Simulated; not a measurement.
# TiAu (Pm-3m): reference runs

How does TiAu come out in PBEsol? The cell is run as given and disturbed.

Everything below comes from runs of the program. Logs are shortened: lines on timing, memory, paths and dates and some standing lists are left out, and cuts for length are marked.

## Step 1: Starting point

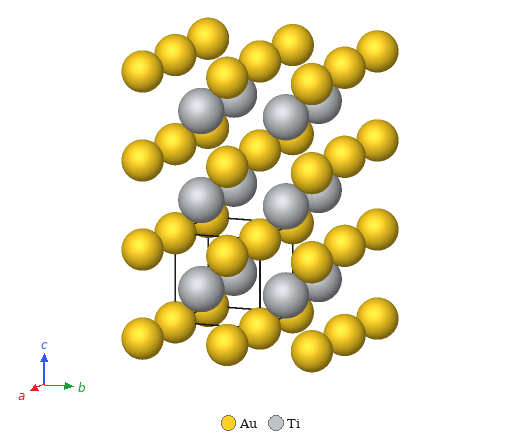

The structure, seen slightly off an axis (gold amber, titanium light grey).

Measurements of this composition are mostly on another form, of space group No. 51.

## Step 2: Single point, PBEsol

File input.yaml:

```yaml
crystal:
  lattice:
    - [3.254, 0.0, 0.0]
    - [0.0, 3.254, 0.0]
    - [0.0, 0.0, 3.254]
  atoms:
    - { symbol: Au, position: [0.0, 0.0, 0.0] }
    - { symbol: Ti, position: [0.5, 0.5, 0.5] }
hamiltonian:
  xc: pbesol
  pseudopotentials: { kind: paw }
kpoints:
  mp_grid: { grid: [8, 8, 8] }
scf:
  occupations: { method: fermi_dirac, width: 0.05 }
output:
  forces: true
  stress: true
  eigenvalues: true
  write_density: true
  write_potential: true
  elf: true
  volumetric_format: npy
```

Potentials or basis: built-in PAW.

Command:

```sh
dft run input.yaml --threads 2 --pin off --max-ram 5632MiB --backend cpu --events-out ev --progress --plain --runs-dir out
```

What it wrote:

```text
Warning: RAYON_NUM_THREADS=2 ignored (pool sized by the plan → 2); use --threads N
Engine: dft, aarch64-unknown-linux-gnu
Pseudopotentials: kind: paw
Pseudopotential: Au, paw, valence charge 19, recommended cutoff 420 eV (normal), Au.paw
Pseudopotential: Ti, paw, valence charge 12, recommended cutoff 420 eV (normal), Ti.paw
Functional definition: PBEsol
  exchange = pbesol_x
  correlation = pbesol_c
Crystal: 2 atoms, lattice volume = 34.455 Å³
Basis set: ecut = 420 eV, 691 PW (Γ), exchange–correlation on 48×48×48 points (8 copies of the dense FFT grid, shifted against one another)
Bands: 20, of which v1, the nominal top of the filled ones, is band 16 counted from 1 (15 counted from 0)
Symmetry: 48 space group operations
Space group: Pm-3m (ITA 221), of the structure as read, at distance tolerance 3.3e-5 Å
k-points: 35 of 512
Non-local potential: Au, projectors of the file, l = 0: 3, l = 1: 2, l = 2: 2, l = 3: 1
Non-local potential: Ti, projectors of the file, l = 0: 3, l = 1: 2, l = 2: 3, l = 3: 1
PAW form: soft (Blöchl's): semilocal exchange-correlation on the pseudo side does not see the compensation charge
PAW frozen core: Au, regenerated for the run's functional, and the local potential with it (the file was generated under x = pbe(κ = 0.804, μ = 0.2195149727645171), c = pbe(β = 0.06672455060314922))
PAW frozen core: Ti, regenerated for the run's functional, and the local potential with it (the file was generated under x = pbe(κ = 0.804, μ = 0.2195149727645171), c = pbe(β = 0.06672455060314922))
PAW one-centre angular grid: Au, 590 points (default); XC on 64 Gauss nodes
PAW one-centre angular grid: Ti, 590 points (default); XC on 64 Gauss nodes
Initial density: superposition of atomic densities (neutral atoms: chi_scale 0, normalization atom), corrected by the library's trained network
Initial wavefunctions: pseudopotential atomic-orbital guess
Functional: x = pbesol(κ = 0.804, μ = 0.12345679012345678), c = pbesol(β = 0.046)
SCF iter   1: F=—  HF=-15481.671638 eV  |F-HF|=—  |Δ(HF+E_count)|=         —  Δρ=7.51e-3  dr2=1.35e-2  ethr=1.77e-3  ⟨swp⟩=4.2  Hψ=2650  notcnv=0
preconditioner: auto → none  [metal: Δε(μ)=0.046 eV  Ē_g=5.953 eV  σ=0.050 eV  W_gap=0.23  n_scr=6 (ndim 8)  ℏωp=24.5 eV  f_vac=0.000  D(μ)=4.14/eV (n_scr^D=56)  sad-step TF]
SCF iter   2: F=—  HF=-15481.669758 eV  |F-HF|=—  |Δ(HF+E_count)|=   1.88e-3  Δρ=4.14e-3  dr2=4.20e-3  ethr=4.36e-5  ⟨swp⟩=2.0  Hψ=1102  notcnv=0
SCF iter   3: F=—  HF=-15481.668883 eV  |F-HF|=—  |Δ(HF+E_count)|=   8.75e-4  Δρ=3.11e-4  dr2=3.08e-5  ethr=1.36e-5  ⟨swp⟩=2.3  Hψ=1139  notcnv=0
SCF iter   4: F=—  HF=-15481.668863 eV  |F-HF|=—  |Δ(HF+E_count)|=   2.04e-5  Δρ=1.26e-4  dr2=5.30e-6  ethr=9.93e-8  ⟨swp⟩=2.3  Hψ=1060  notcnv=0
iter 5 did not close the SCF: its close was put off for the readings that it lacked (scf_convergence_deferred on its scf_iter line)
SCF iter   5: F=-15481.668862 eV  HF=-15481.668862 eV  |F-HF|=2.77e-9  |Δ(HF+E_count)|=   1.16e-6  Δρ=1.38e-5  dr2=3.85e-8  ethr=1.71e-8  ⟨swp⟩=2.3  Hψ=1116  notcnv=0
SCF iter   6: F=-15481.668862 eV  HF=-15481.668862 eV  |F-HF|=6.49e-10  |Δ(HF+E_count)|=   1.12e-8  Δρ=2.08e-6  dr2=7.95e-10  ethr=1.24e-10  ⟨swp⟩=5.0  Hψ=3866  notcnv=0
SCF 1 converged in 6 iterations: F = -15481.668862 eV  dr2 = 7.95e-10
SCF converged after 6 iterations
Free energy (F): -15481.668862 eV
Harris-Foulkes:  -15481.668862 eV  (|F-HF|=6.49e-10)
Internal energy: -15481.635471 eV  (E = F + TS)
E sigma→0 (E₀):  -15481.652167 eV
Entropy (-TS):   -0.033390 eV (-16.695 meV/atom)
Fermi energy:    17.226598 eV
--- Per-component energies (eV) ---
  E_band       = -403.478386
  E_kinetic    = 874.623605
  E_local      = -2667.973876  (includes V_loc(G=0)·N_el)
  E_nonlocal   = 83.367882
  E_hartree    = 1117.372781
  E_xc         = -324.035975
  E_vxc        = -397.115251  (∫ρ·V_xc dr)
  E_paw        = -10586.026920  (= ΣΔE_a)
  E_vpaw       = -531.128101  (= ΣTr[D̂ρ^β])
  E_aug_tail   = 0.001507  (compensation charges beyond the density's cutoff)
  E_ewald      = -3979.413339
  E_core_change = 0.448863  (= ΣΔE_core)
  E_smearing   = -0.033390  (= −TS)
  E_closure    = -0.000000  (closes the sum)
  Σ components = -15481.668862   (vs F -15481.668862, Δ=0.00e0)
--- Forces (eV/Å), atoms counted from 1 ---
  atom   1  Au    -0.00000000     0.00000000     0.00000000
  atom   2  Ti     0.00000000    -0.00000000     0.00000000
  max |Σ_I F_I| component: 2.72e-29 eV/Å
--- Stress (GPa, compression-positive) ---
       -4.975513       0.000000       0.000000
        0.000000      -4.975513       0.000000
        0.000000       0.000000      -4.975513
  P = ⅓ Tr σ = -4.9755 GPa (-49.755 kbar)
--- Band table (eV; the first three rows and the last of 35) ---
  k-point 0: bands = ["-89.0729", "-40.4199", "-40.4199", "-40.4199", "-40.0298", "-16.3116", "-16.3116", "-16.3116", "8.5003", "10.9792", "10.9792", "12.8534", "12.8534", "12.8534", "17.4776", "17.4776", "19.1535", "19.1535", "19.1535", "23.8769"]
  k-point 1: bands = ["-89.0728", "-40.4278", "-40.4196", "-40.4196", "-40.0240", "-16.3312", "-16.3106", "-16.3106", "8.7712", "11.0576", "11.1369", "12.7941", "12.7941", "12.8932", "17.3330", "17.5038", "18.7882", "18.7882", "19.0788", "22.6198"]
  k-point 2: bands = ["-89.0726", "-40.4461", "-40.4188", "-40.4188", "-40.0107", "-16.3782", "-16.3082", "-16.3082", "9.5043", "11.2612", "11.5935", "12.6544", "12.6544", "12.9929", "16.9706", "17.2971", "18.1281", "18.1281", "18.8957", "20.6713"]
  k-point 34: bands = ["-89.0713", "-40.4414", "-40.4414", "-40.4414", "-39.9987", "-16.4144", "-16.4144", "-16.4144", "11.5133", "11.5133", "11.5133", "13.9278", "13.9278", "15.2887", "15.2887", "15.2887", "19.4043", "19.4043", "19.5151", "24.7209"]
```

It took 1.1 s on 2 threads of Arm Neoverse V2, shared host; peak memory 0.3 GiB.

Results:

```yaml
Free_energy: -15481.6689 eV
Pressure: -5.0 GPa
Band_gap_on_the_k_mesh: none (metal or under the smearing width)
```

Levels at points of the mesh, in eV from the Fermi level:
```
              k point  band 12  band 13  band 14  band 15  band 16  band 17  band 18  band 19  band 20
   (0.00, 0.00, 0.00)    -4.37    -4.37    -4.37     0.25     0.25     1.93     1.93     1.93     6.65
  (0.00, 0.00, -0.50)    -4.76    -4.08    -3.92    -2.43    -0.81     0.22     0.22     1.40     2.56
 (0.00, -0.50, -0.50)    -5.19    -3.34    -2.10    -0.37    -0.37     0.68     1.91     1.91     2.12
(-0.50, -0.50, -0.50)    -3.30    -3.30    -1.94    -1.94    -1.94     2.18     2.18     2.29     7.49
```

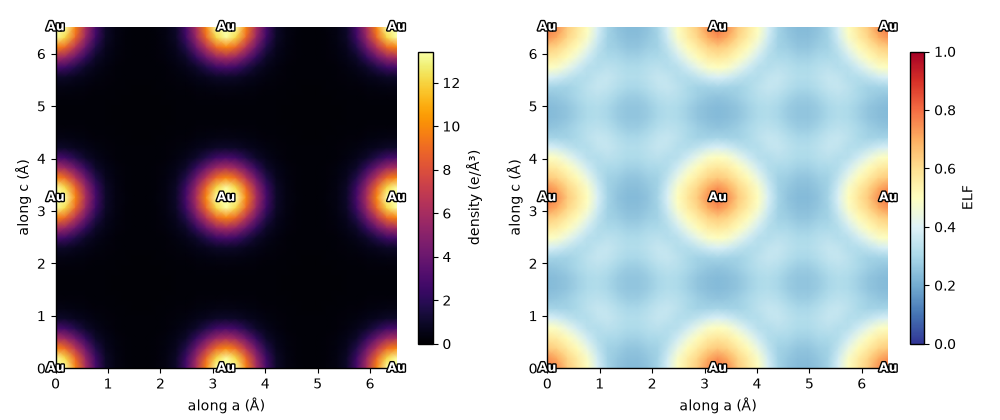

Density (left) and ELF (right) in the ac plane at y = 0.000 (fractional), which holds Au. Only atoms in the plane are labelled; the density scale stops at 13.43 e/Å³. Both are smooth PAW fields of the valence electrons: close to the nuclei they are not physical.

Spin-orbit coupling is left out, which matters for the levels of Au.

## Step 3: Single point, PBEsol (atoms moved at random, drawn with an rms of 0.05 Å)

File input.yaml:

```yaml
crystal:
  lattice:
    - [3.254, 0.0, 0.0]
    - [0.0, 3.254, 0.0]
    - [0.0, 0.0, 3.254]
  atoms:
    - { symbol: Au, position: [0.004254, -0.013781, 0.007394] }
    - { symbol: Ti, position: [0.50773, 0.502898, 0.501756] }
hamiltonian:
  xc: pbesol
  pseudopotentials: { kind: paw }
kpoints:
  mp_grid: { grid: [8, 8, 8] }
scf:
  occupations: { method: fermi_dirac, width: 0.05 }
output:
  forces: true
  stress: true
  eigenvalues: true
```

Potentials or basis: built-in PAW.

Command:

```sh
dft run input.yaml --threads 2 --pin off --max-ram 5632MiB --backend cpu --events-out ev --progress --plain --runs-dir out
```

Wall time 7.1 s (2 threads of Arm Neoverse V2, shared host); peak memory 0.45 GiB.

It converged, with:

```yaml
Free_energy: -15481.6649 eV
Pressure: -4.8 GPa
Largest_force: 0.136 eV/Å
Band_gap_on_the_k_mesh: none (metal or under the smearing width)
```

Forces in eV/Å, atoms in the order of the input:
```
Au   0.027  0.126 -0.044
Ti  -0.027 -0.126  0.044
```

Stress tensor (GPa, compression positive):
```
-4.84  0.03 -0.01
 0.03 -4.85 -0.05
-0.01 -0.05 -4.84
```

Levels at points of the mesh, in eV from the Fermi level:
| k point | band 13 | band 14 | band 15 | band 16 | band 17 | band 18 | band 19 | band 20 |
| --- | --- | --- | --- | --- | --- | --- | --- | --- |
| (0.00, 0.00, 0.00) | -4.37 | -4.37 | 0.24 | 0.25 | 1.93 | 1.93 | 1.93 | 6.66 |
| (0.00, 0.00, -0.50) | -4.09 | -3.92 | -2.43 | -0.80 | 0.23 | 0.24 | 1.41 | 2.56 |
| (0.00, -0.50, 0.00) | -4.09 | -3.92 | -2.43 | -0.80 | 0.23 | 0.23 | 1.41 | 2.57 |
| (0.00, -0.50, -0.50) | -3.35 | -2.09 | -0.37 | -0.37 | 0.69 | 1.91 | 1.92 | 2.13 |
| (-0.50, 0.00, 0.00) | -4.09 | -3.92 | -2.43 | -0.80 | 0.23 | 0.24 | 1.41 | 2.56 |
| (-0.50, 0.00, -0.50) | -3.35 | -2.10 | -0.37 | -0.37 | 0.68 | 1.90 | 1.90 | 2.12 |
| (-0.50, -0.50, 0.00) | -3.35 | -2.09 | -0.37 | -0.37 | 0.69 | 1.91 | 1.92 | 2.13 |
| (-0.50, -0.50, -0.50) | -3.30 | -1.94 | -1.93 | -1.93 | 2.18 | 2.18 | 2.29 | 7.34 |
